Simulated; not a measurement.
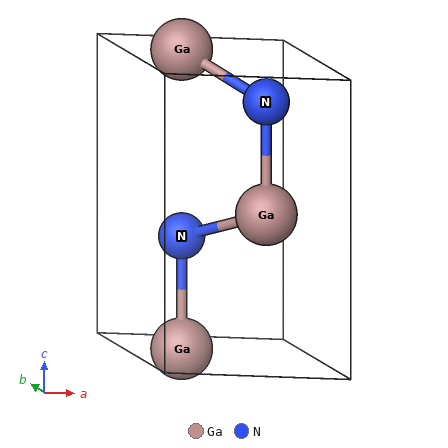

System: GaN, space group P6_3mc (No. 186). The picture shows the cell.

Input file:
```
crystal:
  lattice:
    - [3.2184275448, 0.0, 0.0]
    - [-1.6092137724, 2.7872400141, 0.0]
    - [0.0, 0.0, 5.2430821301]
  atoms:
    - { symbol: Ga, position: [0.3333333333, 0.6666666667, 0.9991245061] }
    - { symbol: Ga, position: [0.6666666667, 0.3333333333, 0.4991245061] }
    - { symbol: "N", position: [0.3333333333, 0.6666666667, 0.3758754939] }
    - { symbol: "N", position: [0.6666666667, 0.3333333333, 0.8758754939] }
basis:
  ecutwfc: 420
kpoints:
  mp_grid: { grid: [12, 12, 6] }
hamiltonian:
  xc: pbe
scf:
  occupations: { method: fixed }
output:
  forces: true
  stress: true
  eigenvalues: true
  polarization: {}
elastic:
  mode: relaxed_ion
  stencil: two_point
```

Command:
```bash
dft run input.yaml --threads 1 --pin off --max-ram 2560MiB --backend cpu --events-out ev --progress --plain --runs-dir out
```

Computed with an electronic-structure code: elastic stress-strain coefficients at zero temperature from small strains of the given cell, Voigt order xx yy zz yz xz xy, Cartesian axes of the cell vectors; plane waves with PAW datasets, Γ-centred k mesh. Level: PBE, no spin polarisation.

wave cutoff 420 eV; k mesh 12×12×6; occupations fixed; ions relaxed; strain amplitude 0.002.

What does the calculation give for the Young's modulus as a function of direction in the xy, xz and yz planes?

Over all directions E runs from 237 to 327 GPa, a ratio of 1.38. E is 276 GPa along x, 276 GPa along y and 327 GPa along z, and 239 GPa along the body diagonal x + y + z. The Hill averages are K = 172 GPa and G = 104 GPa, Poisson's ratio 0.25; K/G = 1.65.

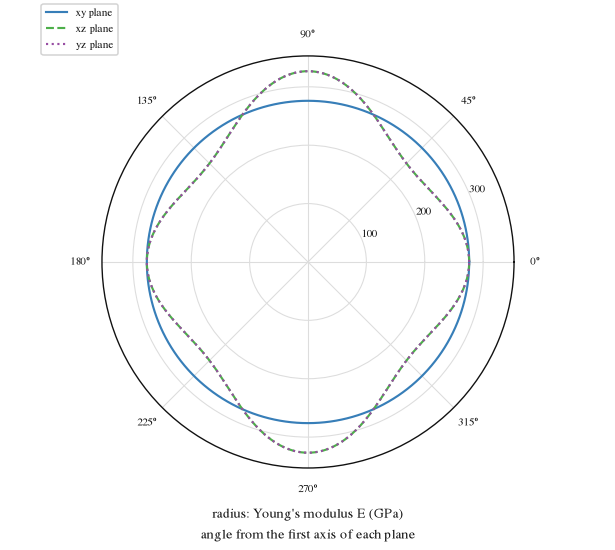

The PBE elastic-constant run behind this (4 atoms in its input) took 9.3 min on one thread of Intel Xeon Platinum 8259CL (Skylake/Cascade Lake), with a peak memory of 0.68 GiB. The host was shared, so the time is rough. The program was a development build.
